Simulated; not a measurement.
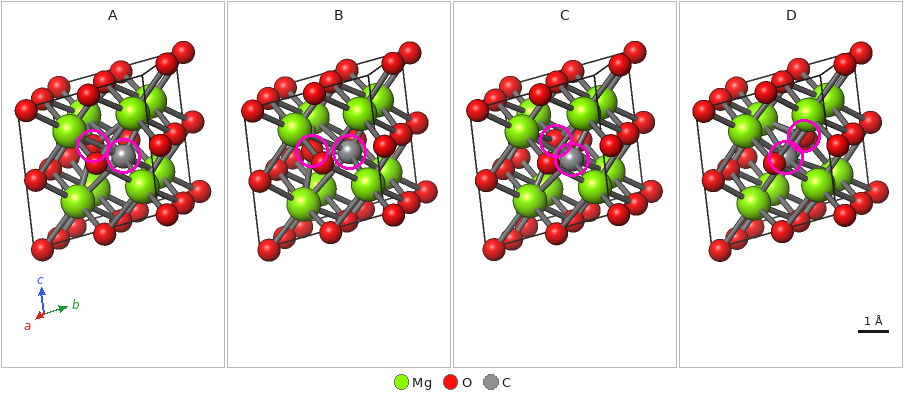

4 geometries from a converged minimum-energy path of a defect cell of composition Mg8CO8 (17 atoms in the cell), shuffled. Style: ball-and-stick. Shown: the reduced simulation cell (origin moved), slightly off an axis. The atoms that move most are ringed. Lengths and directions refer to the drawn axes. Bonds to atoms that aren't drawn are left out.

Level of theory: DFT PBEsol, scalar-relativistic, plane waves, PAW. Settings: plane-wave cutoff 420 eV; k-point mesh 2 × 2 × 2; Gaussian smearing 0.02 eV; 3 movable images; climbing image.

Question: One of them is the converged climbing image. Which?

Answer: C. In order along the path, whose images run from 0 to 4: D (image 0, 0.00 eV), C (image 2, +0.66 eV), A (image 3, +0.33 eV), B (image 4, 0.00 eV). An O atom travels furthest, 1.49 Å from end to end, along [1 −1 0], on a path that bends up to 0.19 Å away from the straight line. At the highest image its nearest neighbour (C) is 1.25 Å away, against 1.28 Å at the start, and the surrounding atoms stand up to 0.31 Å off the mean of their end positions.

Limits of the set-up: the k-point mesh is coarse for a cell with partly filled bands; the periodic images lie only 6.0 Å apart, so the values are limited by the cell's size.

The run took 40 s on 4 threads of Intel(R) Xeon(R) Platinum 8375C CPU @ 2.90GHz (Ice Lake) (shared host), peak memory 0.81 GiB.
